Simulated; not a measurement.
# Calculations on ZrOs

### Relaxation

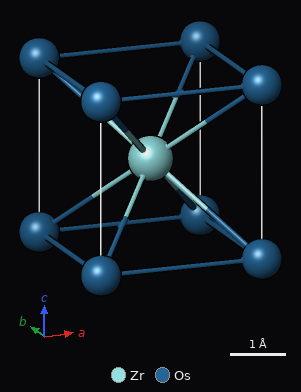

Crystalline ZrOs (set up in P4/mmm), before the relaxation. Style: ball-and-stick. Shown: the cell of the calculation, slightly off an axis.

Case: biaxial strain in the a-b plane of -3.0 %; c and atoms relaxed.

Computed with DFT PBE, scalar-relativistic, plane waves, PAW.

Input file:
```yaml
crystal:
  lattice:
    - [3.1837634233, 0.0, 0.0]
    - [0.0, 3.1837634233, 0.0]
    - [0.0, 0.0, 3.3413104792]
  atoms:
    - { symbol: Zr, position: [0.5, 0.5, 0.5] }
    - { symbol: Os, position: [0.0, 0.0, 0.0] }
basis:
  ecutwfc: 420
kpoints:
  mp_grid: { grid: [12, 12, 12] }
hamiltonian:
  xc: pbe
scf:
  occupations: { method: gaussian, width: 0.1 }
output:
  forces: true
  stress: true
  eigenvalues: true
relax:
  adjacent_minimum: "off"
  f_tol: 0.008
  max_steps: 40
  cell: { stress_tol: 0.05, fix: [a, b, gamma] }
```

Predict the outcome.

Answer. After 2 accepted moves (4 points after the start) the energy has fallen by 0.4 meV per atom. All forces vanish by symmetry, so only the cell relaxes. Pressure: 9.89 GPa at the start and 8.76 GPa at the end. The line search rejected the trial step at point 1 of the run, counted from 0. At 1 point the geometry stayed and the basis and grid were re-selected for the new cell (energy shift of less than 0.05 meV per atom at most each time). The atoms keep their places relative to the cell (all moves are under 0.005 Å). The volume changes by +0.5 %, with a = b unchanged at 3.184 Å, c 3.341 → 3.357 Å (+0.5 %). Among the contacts that change: Zr1–Zr1 3.341 → 3.357 Å, Zr1–Os2 2.803 → 2.808 Å. The space group stays P4/mmm (No. 123).

Step by step:

| step | E − E(0), meV/atom | pressure, GPa | volume, Å³/atom | note |
| --- | --- | --- | --- | --- |
| 0 | 0.00 | 9.89 | 16.934 |  |
| 1 | 1.42 | 6.40 | 17.190 | rejected |
| 2 | -0.36 | 8.65 | 17.022 |  |
| 3 | -0.37 | 8.76 | 17.015 |  |
| 4 | -0.39 | 8.76 | 17.015 | same geometry, new basis |

### Relaxation

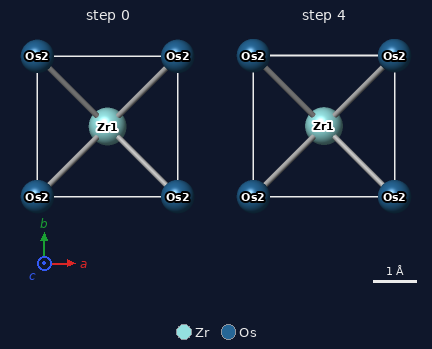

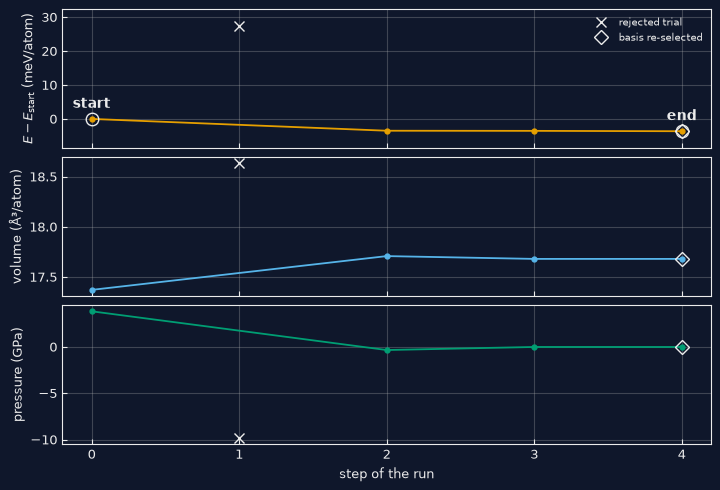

First and last geometry of a relaxation of crystalline ZrOs (set up in Pm-3m), with the history of the run. Style: ball-and-stick. Shown: the cell of the calculation, along the c axis.

Method: DFT PBE, scalar-relativistic, plane waves, PAW.

The input:
```yaml
crystal:
  lattice:
    - [3.263, 0.0, 0.0]
    - [0.0, 3.263, 0.0]
    - [0.0, 0.0, 3.263]
  atoms:
    - { symbol: Zr, position: [0.5, 0.5, 0.5] }
    - { symbol: Os, position: [0.0, 0.0, 0.0] }
basis:
  ecutwfc: 420
kpoints:
  mp_grid: { grid: [14, 14, 14] }
hamiltonian:
  xc: pbe
scf:
  occupations: { method: gaussian, width: 0.1 }
output:
  forces: true
  stress: true
  eigenvalues: true
relax:
  adjacent_minimum: "off"
  f_tol: 0.005
  max_steps: 80
  cell: { stress_tol: 0.05 }
```

What do the curves and the structures tell?

Answer. It converged. The energy falls by 3.6 meV per atom in 2 accepted moves (4 points after the start). All forces vanish by symmetry, so only the cell relaxes. Pressure: 3.83 GPa at the start and −0.01 GPa at the end. The line search rejected the trial step at point 1 of the run, counted from 0. At 1 point the geometry stayed and the basis and grid were re-selected for the new cell (energy shift of 0.1 meV per atom at most each time). The atoms keep their places relative to the cell (all moves are under 0.005 Å). The volume changes by +1.8 %, with a = b = c 3.263 → 3.282 Å (+0.6 %). Some distances before and after: Zr1–Zr1 3.263 → 3.282 Å, Zr1–Os2 2.826 → 2.842 Å.

```
step  E − E(0), meV/atom  pressure, GPa  volume, Å³/atom                      note
   0                0.00           3.83           17.371                          
   1               27.50          -9.83           18.634                  rejected
   2               -3.48          -0.34           17.708                          
   3               -3.52          -0.01           17.680                          
   4               -3.62          -0.01           17.680  same geometry, new basis
```

### Series

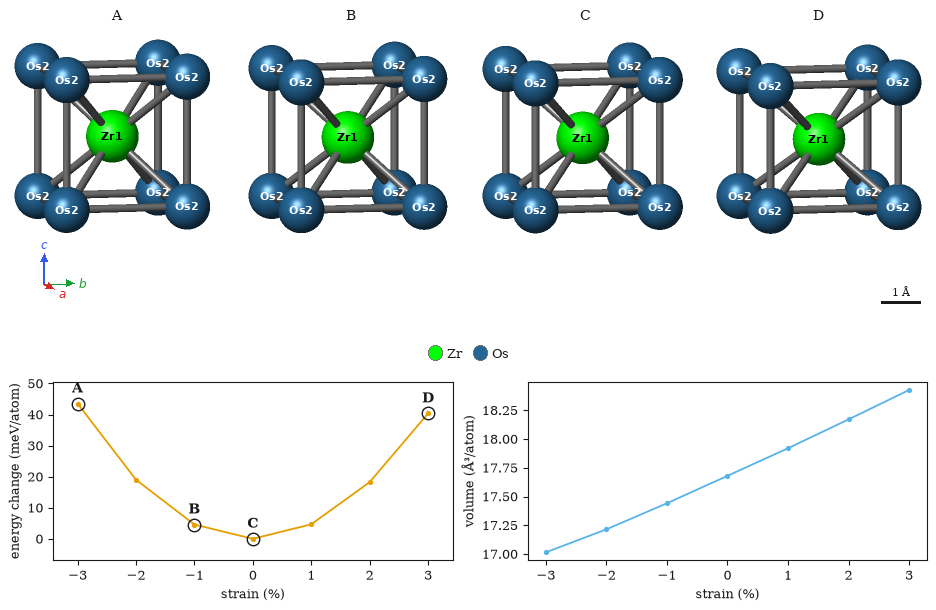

Members of a series of calculations on a crystal of ZrOs (set up in Pm-3m), marked on the first curve. Style: ball-and-stick. Shown: the cell of the calculation, slightly off an axis.

Level of theory: DFT PBE, scalar-relativistic, plane waves, PAW. Set-up: plane-wave cutoff 420 eV; k-point mesh 12 × 12 × 12; occupations gaussian; smearing width 0.1 eV; no spin polarisation.

### Describe the series.

Biaxial strain in the a–b plane, c and atoms relaxed. A (strain −3.0 %): energy change 43.5 meV/atom, volume 17.01 Å³ per atom. B (strain −1.0 %): energy change 4.6 meV/atom, volume 17.44 Å³ per atom. C (strain 0.0 %): energy change 0.0 meV/atom, volume 17.68 Å³ per atom. D (strain 3.0 %): energy change 40.3 meV/atom, volume 18.43 Å³ per atom. The rest compares A with D. The drawn cell changes as follows: a = b 3.184 → 3.381 Å (+6.2 %), c 3.357 → 3.224 Å (−4.0 %); the volume changes by +8.3 %. Some distances before and after: Zr–Zr 3.184 → 3.381 Å, Os–Os 3.184 → 3.381 Å, Zr–Zr 3.357 → 3.224 Å.

Wall-clock times with 2 atoms in the input, where recorded: PBE single point, 2.9 s; PBE cell relaxation (7 runs), 19 to 25 s each. They ran on one thread of Arm Neoverse V1 (where recorded). The times give a sense of scale, and aren't a controlled comparison. Some hosts were shared, so the times are rough. The program was a development build.
